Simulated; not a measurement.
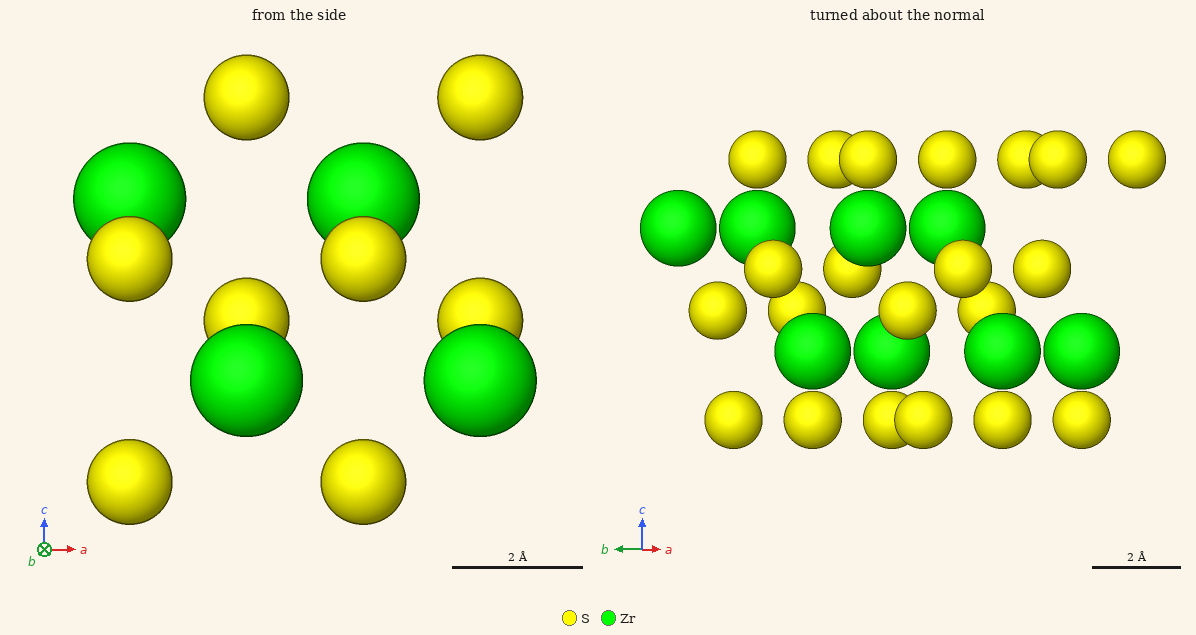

A spheres-only picture of a periodic slab, seen from the side and turned about the normal. The surface normal points up in side views; the vacuum is left out. 2×2 cells are drawn in the plane, with atoms at the edges repeated.

The cell holds 2 Zr, 6 S.

Q: What do the upper and lower surfaces expose?

A: The top face ends in S, the bottom face in S. The two faces are alike.

Q: What is the slab's thickness, atom centre to atom centre?

A: About 6 Å from the lowest to the highest atom.

Q: Write the layer sequence, upper face first.

A: Six planes: S / Zr / S / S / Zr / S.

Origin of the cell: a structure based on an entry of the Materials Project, from which, or from its relaxed cell, a slab was cut. The cell was then strained or its atoms displaced on purpose. The atoms were relaxed in a fixed cell with DFT PBE+D3(BJ), scalar-relativistic, plane waves, PAW.

Run time: the PBE+D3(BJ) relaxation behind this (8 atoms in its input) needed 3.9 min of wall time on 2 threads of Arm Neoverse N1, with a peak memory of 1.2 GiB. The host was shared, and the program was a development build.
